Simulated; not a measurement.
System: substitution (removed S, added P) in ZnS.

The given structure:
```yaml
crystal:
  lattice:
    - [0.00000, 2.72120, 2.72120]
    - [2.72120, 0.00000, 2.72120]
    - [2.72120, 2.72120, 0.00000]
  atoms:
    - { symbol: Zn, position: [0.00000, 0.00000, 0.00000] }
    - { symbol: S, position: [0.25000, 0.25000, 0.25000] }
```

Method: charge states of a point defect in a periodic supercell, each relaxed, energies over the elements' standard states with the Fermi level at the host's valence band top, point-charge and potential alignment terms added, no band filling term, levels over that top; plane waves with PAW datasets; energies extrapolated to zero smearing. Level: PBE, allowed.

- host atoms in supercell: 16
- wave cutoff: 420 eV
- k mesh: 4×4×4
- occupations: Gaussian
- smearing width: 0.01 eV
- k shift: (0, 0, 0) (mesh steps)
- start displacement: 0 Å
- defect kind: substitution
- removed element: S
- added element: P
- defect place: (0.25, 0.25, 0.25) (fraction of the host cell vector)
- host gap: 2.018 eV
- static dielectric xx yy zz: (9.37, 9.37, 9.37)

Describe the result: the formation energy of each charge state against the Fermi level.

The stable charge changes at 0.71 eV (0/−1) above the valence band top. The lowest state is 0 at the valence band top, −1 at mid-gap and −1 at the conduction band bottom, 2.02 eV higher. With the Fermi level at mid-gap the formation energy is 1.9 eV against the elements' standard states.

| charge | formation energy with the Fermi level at the valence band top (eV) |
| --- | --- |
| +1 | 2.31 |
| 0 | 2.22 |
| −1 | 2.93 |

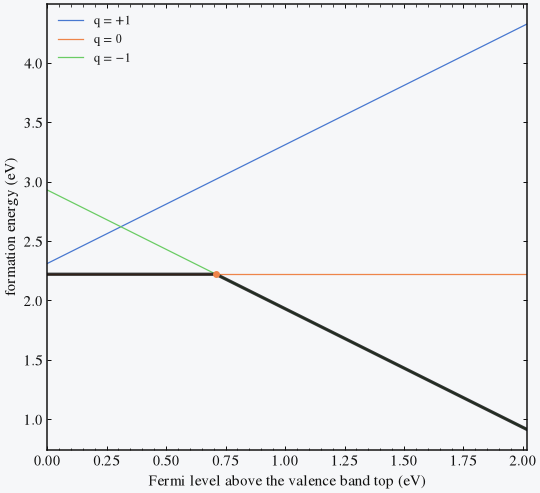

The thick line follows the lowest charge state; the axis spans the host's computed gap.

Limits of the calculation: charged cell in a neutralising background; narrow smearing for a metal; potential alignment in doubt; small supercell; starting moments lost; symmetry that the supercell leaves at the site kept.

Wall time of the runs with 16 atoms in the input: PBE single point, 9.1 s; PBE relaxation (3 runs), 37 to 76 s each. They ran on 4 threads of Arm Neoverse V1. Launch command: `dft run input.yaml --threads 4 --pin off --max-ram 8192MiB --backend cpu --events-out ev --progress --plain --runs-dir out`. The times give a sense of scale, and aren't a controlled comparison. The machines were shared with other jobs. The program was a development build.
